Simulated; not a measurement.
Run report: CaCd2P2, single-point calculation

CaCd2P2 (5 atoms in the cell), computed with DFT, PBE, plane waves, PAW, no spin polarisation.

The structure derives from an entry of the Crystallography Open Database. The geometry comes from this level: r2SCAN (a point of a series of volumes). It belongs to a series of runs on one base structure; here: volume +8%. Figures and captions count atoms from 1; the log counts them from 0 in places.

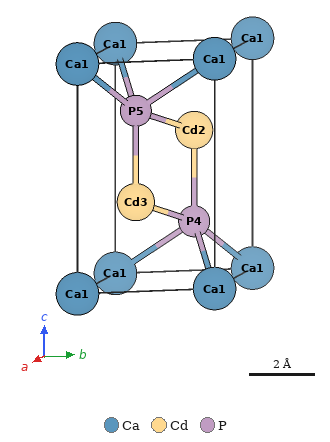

**Figure 1.** The structure (ball-and-stick view of the cell of the calculation, seen slightly off an axis; atoms are numbered from 1 in the order of the input). An atom can appear more than once, as a periodic image.

## Key numbers

```json
{"quantity": "outcome", "value": "converged"}
{"quantity": "space group (tolerance 0.01 Å)", "value": "P-3m1 (164)"}
{"quantity": "electrons treated", "value": "60"}
{"quantity": "free energy", "value": "−19837.6892 eV"}
{"quantity": "Fermi energy", "value": "8.896 eV"}
{"quantity": "band gap", "value": "0.67 eV"}
{"quantity": "pressure", "value": "−3.20 GPa"}
{"quantity": "largest force (length of the vector)", "value": "0.069 eV/Å"}
{"quantity": "hardware", "value": "2 threads of Arm Neoverse V1, 24 GiB of memory available, shared host"}
{"quantity": "wall time", "value": "1.2 s (CPU time 2.2 s)"}
{"quantity": "peak memory", "value": "0.32 GiB"}
```

## Notes

Warnings of the run: the cutoff is below the recommended one.

## The input
```yaml
crystal:
  lattice:
    - [4.3997340076, 0.0, 0.0]
    - [-2.1998670038, 3.8102814205, 0.0]
    - [0.0, 0.0, 7.2242788606]
  atoms:
    - { symbol: Ca, position: [0.0, 0.0, 0.0] }
    - { symbol: Cd, position: [0.3333333333, 0.6666666667, 0.6382130184] }
    - { symbol: Cd, position: [0.6666666667, 0.3333333333, 0.3617869816] }
    - { symbol: P, position: [0.3333333333, 0.6666666667, 0.2408415282] }
    - { symbol: P, position: [0.6666666667, 0.3333333333, 0.7591584718] }
kpoints:
  mp_grid: { grid: [6, 6, 2] }
hamiltonian:
  xc: pbe
scf:
  occupations: { method: fermi_dirac, width: 0.02 }
  n_extra_bands: 5
output:
  forces: true
  stress: true
  eigenvalues: true
basis:
  ecutwfc: 260
```

Launch command:
```bash
dft run input.yaml --threads 2 --pin off --max-ram 3686MiB --backend cpu --events-out ev --progress --plain --runs-dir out
```

## Output
```
Warning: basis.ecutwfc = 260 eV is below the records' recommended 420 eV, and the density's cutoff is lower with it unless basis.ecutrho_ratio is high enough to keep the records' density cutoff: compare with a run at a higher cutoff
scf.n_extra_bands = 5 over 30 filled bands (N_el = 60.0): the run solves 35 bands
Engine: dft, aarch64-unknown-linux-gnu
Pseudopotentials: kind: paw
Pseudopotential: Ca, paw, valence charge 10, recommended cutoff 420 eV (normal), Ca.paw
Pseudopotential: Cd, paw, valence charge 20, recommended cutoff 420 eV (normal), Cd.paw
Pseudopotential: P, paw, valence charge 5, recommended cutoff 420 eV (normal), P.paw
Functional definition: PBE
  parameter kappa = 0.804
  parameter beta = 0.06672455060314922
  exchange = pbe_x(kappa = kappa, mu = beta*pi^2/3)
  correlation = pbe_c(beta = beta)
Crystal: 5 atoms, lattice volume = 121.109 Å³
Basis set: ecut = 260 eV, 1129 PW (Γ), exchange–correlation on 48×48×80 points (8 copies of the dense FFT grid, shifted against one another)
Bands: 35, of which v1, the nominal top of the filled ones, is band 30 counted from 1 (29 counted from 0)
Symmetry: 12 space group operations
Space group: P-3m1 (ITA 164), of the structure as read, at distance tolerance 4.9e-5 Å
k-points: 14 of 72
Non-local potential: Ca, projectors of the file, l = 0: 3, l = 1: 2, l = 2: 2
Non-local potential: Cd, projectors of the file, l = 0: 3, l = 1: 2, l = 2: 2, l = 3: 1
Non-local potential: P, projectors of the file, l = 0: 2, l = 1: 2, l = 2: 2
PAW form: soft (Blöchl's): semilocal exchange-correlation on the pseudo side does not see the compensation charge
PAW one-centre angular grid: Ca, 110 points (default); XC on 64 Gauss nodes
PAW one-centre angular grid: Cd, 590 points (default); XC on 64 Gauss nodes
PAW one-centre angular grid: P, 110 points (default); XC on 64 Gauss nodes
Initial density: superposition of atomic densities (neutral atoms: chi_scale 0, normalization atom), corrected by the library's trained network
Initial wavefunctions: pseudopotential atomic-orbital guess
Functional: x = pbe(κ = 0.804, μ = 0.2195149727645171), c = pbe(β = 0.06672455060314922)
SCF iter   1: F=—  HF=-19837.749529 eV  |F-HF|=—  |Δ(HF+E_count)|=         —  Δρ=1.68e-2  dr2=1.27e-1  ethr=1.77e-3  ⟨swp⟩=10.4  Hψ=2327  notcnv=0
preconditioner: auto → Resta (q_TF=auto, 2.427 Å⁻¹)  ε∞=4.6  [insulator: Δε(μ)=0.631 eV  Ē_g=11.533 eV  σ=0.020 eV  W_gap=1.00  n_scr=34 (ndim 8)  ℏωp=21.9 eV  f_vac=0.027  D(μ)=0.00/eV (n_scr^D=0)  ε∞_Penn≈4.6]
SCF iter   2: F=—  HF=-19837.688198 eV  |F-HF|=—  |Δ(HF+E_count)|=   6.13e-2  Δρ=5.17e-3  dr2=1.19e-2  ethr=2.11e-4  ⟨swp⟩=2.2  Hψ=1062  notcnv=0  defer=13
SCF iter   3: F=—  HF=-19837.688820 eV  |F-HF|=—  |Δ(HF+E_count)|=   6.22e-4  Δρ=1.96e-3  dr2=2.10e-3  ethr=1.98e-5  ⟨swp⟩=3.1  Hψ=957  notcnv=0  defer=13
SCF iter   4: F=—  HF=-19837.689143 eV  |F-HF|=—  |Δ(HF+E_count)|=   3.23e-4  Δρ=2.22e-4  dr2=4.04e-5  ethr=3.50e-6  ⟨swp⟩=2.0  Hψ=750  notcnv=0  defer=13
SCF iter   5: F=—  HF=-19837.689179 eV  |F-HF|=—  |Δ(HF+E_count)|=   3.61e-5  Δρ=6.05e-5  dr2=6.80e-6  ethr=6.74e-8  ⟨swp⟩=2.0  Hψ=721  notcnv=0  defer=13
SCF iter   6: F=—  HF=-19837.689182 eV  |F-HF|=—  |Δ(HF+E_count)|=   2.48e-6  Δρ=1.40e-5  dr2=4.17e-7  ethr=1.13e-8  ⟨swp⟩=2.6  Hψ=708  notcnv=0  defer=13
SCF iter   7: F=-19837.689182 eV  HF=-19837.689182 eV  |F-HF|=3.19e-9  |Δ(HF+E_count)|=   3.08e-7  Δρ=4.63e-6  dr2=4.27e-8  ethr=1.67e-10  ⟨swp⟩=10.2  Hψ=2198  notcnv=0
SCF 1 converged in 7 iterations: F = -19837.689182 eV  dr2 = 4.27e-8
  greatest PAW one-centre occupation: 1.002 electrons in one spin orbital (limit 2), on the Cd atom at site 2 (counted from 0), in its partial waves of l = 1
SCF converged after 7 iterations
Free energy (F): -19837.689182 eV
Harris-Foulkes:  -19837.689182 eV  (|F-HF|=3.19e-9)
Internal energy: -19837.689182 eV  (E = F + TS)
E sigma→0 (E₀):  -19837.689182 eV
Fermi energy:    8.896212 eV
--- Per-component energies (eV) ---
  E_band       = -1114.901836
  E_kinetic    = 1440.139830
  E_local      = -8980.802593  (includes V_loc(G=0)·N_el)
  E_nonlocal   = 182.255276
  E_hartree    = 4071.046583
  E_xc         = -616.036801
  E_vxc        = -738.993007  (∫ρ·V_xc dr)
  E_paw        = -10160.223406  (= ΣΔE_a)
  E_vpaw       = -1159.591078  (= ΣTr[D̂ρ^β])
  E_aug_tail   = -0.000024  (compensation charges beyond the density's cutoff)
  E_ewald      = -5774.068047
  E_smearing   = -0.000000  (= −TS)
  E_closure    = -0.000000  (closes the sum)
  Σ components = -19837.689182   (vs F -19837.689182, Δ=0.00e0)
--- Forces (eV/Å), atoms counted from 1 ---
  atom   1  Ca    -0.00000000     0.00000000     0.00000000
  atom   2  Cd    -0.00000000    -0.00000000    -0.01686130
  atom   3  Cd     0.00000000     0.00000000     0.01686130
  atom   4  P     -0.00000000    -0.00000000     0.06904136
  atom   5  P      0.00000000     0.00000000    -0.06904136
  max |Σ_I F_I| component: 3.70e-17 eV/Å
--- Stress (GPa, compression-positive) ---
       -3.323942      -0.000000       0.000000
       -0.000000      -3.323942       0.000000
        0.000000       0.000000      -2.943867
  P = ⅓ Tr σ = -3.1973 GPa (-31.973 kbar)
--- Band table (eV; the first three rows and the last of 14) ---
  k-point 0: bands = ["-94.3239", "-94.3218", "-55.2870", "-55.2818", "-55.2818", "-55.2798", "-55.2680", "-55.2680", "-32.5692", "-13.5763", "-13.5180", "-13.5180", "-1.9750", "-1.5356", "-0.2126", "-0.2126", "-0.1645", "-0.1645", "0.1268", "0.1268", "0.2315", "0.3681", "0.3681", "0.5275", "4.0534", "7.5017", "7.5017", "8.4893", "8.5523", "8.5523", "9.2258", "9.5488", "11.1713", "11.3868", "11.3868"]
  k-point 1: bands = ["-94.3263", "-94.3261", "-55.2946", "-55.2869", "-55.2869", "-55.2866", "-55.2796", "-55.2796", "-32.5719", "-13.5804", "-13.5227", "-13.5227", "-1.7503", "-1.6954", "-0.2357", "-0.2357", "-0.2074", "-0.2074", "0.0843", "0.0843", "0.1690", "0.2586", "0.3387", "0.3387", "4.9951", "6.7951", "7.8358", "7.8358", "8.0652", "8.0652", "9.5331", "10.3277", "11.4283", "11.4283", "12.5217"]
  k-point 2: bands = ["-94.3245", "-94.3241", "-55.2887", "-55.2857", "-55.2824", "-55.2801", "-55.2768", "-55.2743", "-32.5699", "-13.5754", "-13.5307", "-13.5222", "-1.8562", "-1.5105", "-0.1834", "-0.1834", "-0.1536", "-0.1368", "0.0689", "0.0975", "0.2291", "0.3015", "0.3632", "0.6585", "4.3114", "6.2793", "7.0584", "7.2838", "8.1642", "8.2794", "10.0857", "10.3594", "11.3954", "11.9579", "12.0415"]
  k-point 13: bands = ["-94.3233", "-94.3233", "-55.2860", "-55.2860", "-55.2811", "-55.2751", "-55.2751", "-55.2721", "-32.5675", "-13.5676", "-13.5455", "-13.5455", "-1.4554", "-1.4554", "-0.1451", "-0.0239", "0.0048", "0.0048", "0.0774", "0.1627", "0.1627", "0.2820", "0.9619", "0.9619", "4.2202", "4.2202", "5.5327", "6.1237", "7.2459", "7.2459", "10.7368", "10.7368", "12.1861", "12.4060", "12.4060"]
```
